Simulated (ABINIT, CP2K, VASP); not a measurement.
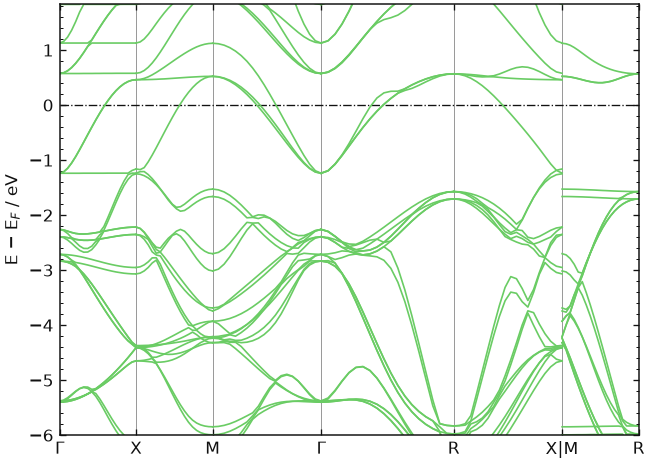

Band structure. Energies are counted from the Fermi level.

### Which of these calculations gave it?
A. cubic perovskite-type VPbO3, space group Pm-3m, 5 atoms in the cell (cubic a = 3.933 Å); rSCAN
B. bcc Fe, space group Im-3m (No. 229), 1 atom in the primitive cell (cubic a = 2.886 Å); WC
C. fluorite-type SrCl2, space group Fm-3m (No. 225), 3 atoms in the primitive cell (cubic a = 6.977 Å); LDA

A. A metal: 3 spinor bands cross the Fermi level along this path. Bands cross the Fermi level on Γ–X, X–M, M–Γ, Γ–R and R–X, and not on M–R. At R the nearest levels lie 1.57 eV below and 0.57 eV above the Fermi level. A simple cubic lattice: the path Γ–X–M–Γ–R–X|M–R runs through the special points of its Brillouin zone.

VASP 6.6.1; rSCAN with D4 dispersion, VASP PAW PBE potentials, release 64 (Pb, V, O), non-collinear spin, ferromagnetic start, no spin-orbit coupling, 5×5×5 k mesh, 500 eV cutoff, Fermi-Dirac smearing of 0.1 eV.

The PAW data sets were made with another functional. Semilocal functionals often make such compounds metallic where correlation or magnetic order opens a gap, which also shifts bond lengths. Spin-orbit coupling is left out, which matters for Pb. The magnetic state is the one that this start led to; another may lie lower. The run is magnetic, so time reversal doesn't pair the spinor levels. The k mesh is thin for a metal, so its Fermi level is uncertain. The cell is at −12 GPa in this functional. The cell comes from a database of computed structures, and whether it is the stable form of this composition wasn't checked.

Wall times: WC band structure in ABINIT, 24 s on one thread of Arm Neoverse V2. The hosts were shared, so the times are rough.
